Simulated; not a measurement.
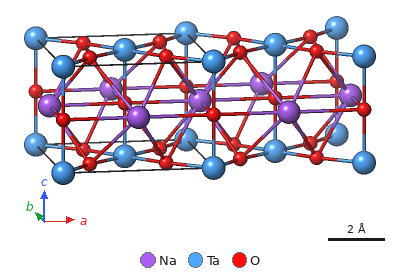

This is the input geometry for a relaxation of a crystal of NaTaO$_{3}$ (set up in P4/mbm) (coarse preliminary run). Style: ball-and-stick. Shown: the cell of the calculation, repeated 2 × 1 × 1 with one cell outlined, slightly off an axis.

Computed with DFT PBE, scalar-relativistic, plane waves, PAW.

Input file:
```yaml
crystal:
  lattice:
    - [5.55030012, 0.0, 0.0]
    - [0.0, 5.55030012, 0.0]
    - [0.0, 0.0, 3.93350005]
  atoms:
    - { symbol: Na, position: [0.0, 0.5, 0.5] }
    - { symbol: Na, position: [0.5, 0.0, 0.5] }
    - { symbol: Ta, position: [0.0, 0.0, 0.0] }
    - { symbol: Ta, position: [0.5, 0.5, 0.0] }
    - { symbol: O, position: [0.0, 0.0, 0.5] }
    - { symbol: O, position: [0.5, 0.5, 0.5] }
    - { symbol: O, position: [0.27410001, 0.77410001, 0.0] }
    - { symbol: O, position: [0.22589999, 0.27410001, 0.0] }
    - { symbol: O, position: [0.72589999, 0.22589999, 0.0] }
    - { symbol: O, position: [0.77410001, 0.72589999, 0.0] }
basis:
  ecutwfc: 420
kpoints:
  mp_grid: { grid: [4, 4, 4] }
hamiltonian:
  xc: pbe
scf:
  occupations: { method: gaussian, width: 0.1 }
  lower_state_search: "off"
output:
  forces: true
  stress: true
  eigenvalues: true
relax:
  adjacent_minimum: "off"
  f_tol: 0.04
  max_steps: 70
  cell: { stress_tol: 0.4 }
```

Command:
```bash
dft run input.yaml --threads 1 --pin off --max-ram 2560MiB --backend cpu --events-out ev --progress --plain --runs-dir out
```

Question: Predict the outcome.

Answer: The energy falls by 12.3 meV per atom in 4 accepted moves (5 points after the start). The largest force component goes from 0.13 to 0.0012 eV/Å. The pressure goes from 6.27 to 0.18 GPa. At 1 point the geometry stayed and the basis and grid were re-selected for the new cell (energy shift of 0.4 meV per atom at most each time). The largest moves relative to the cell, 0.18 Å, are those of O7, O8, O9 and O10. O8 goes along [−1 1 0]. Ta and Na stay in place. The volume changes by +0.9 %, with a = b 5.550 → 5.541 Å (−0.2 %), c 3.933 → 3.984 Å (+1.3 %). Near-neighbour distances that change, for instance: Na1–O7 2.915 → 3.064 Å, Na1–O10 2.648 → 2.548 Å, Ta3–O10 1.971 → 1.993 Å, Na1–O5 2.775 → 2.770 Å. Bond angles that change, for instance: Ta3–O10–Ta4 169.0° → 158.6°, Na1–O10–Na1 95.9° → 102.8°, Na1–O10–Ta3 93.7° → 96.6°. The space group stays P4/mbm (No. 127). Cost: 110 s on 1 thread of Intel(R) Xeon(R) Processor @ 2.50GHz (Skylake/Cascade Lake), with other jobs on the host, peak memory 0.45 GiB.

Step by step:

```csv
step,"E − E(0), meV/atom","largest force component, eV/Å","pressure, GPa","volume, Å³/atom",note
0,0.00,0.1344,6.27,12.117,
1,-6.36,0.0634,-0.96,12.508,
2,-7.87,0.0662,-0.51,12.449,
3,-9.70,0.1405,-1.13,12.183,
4,-11.89,0.0012,0.11,12.229,
5,-12.34,0.0012,0.18,12.229,"same geometry, new basis"
```

The end point in the same view:

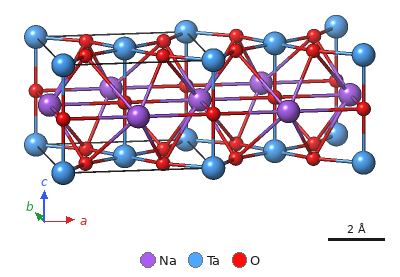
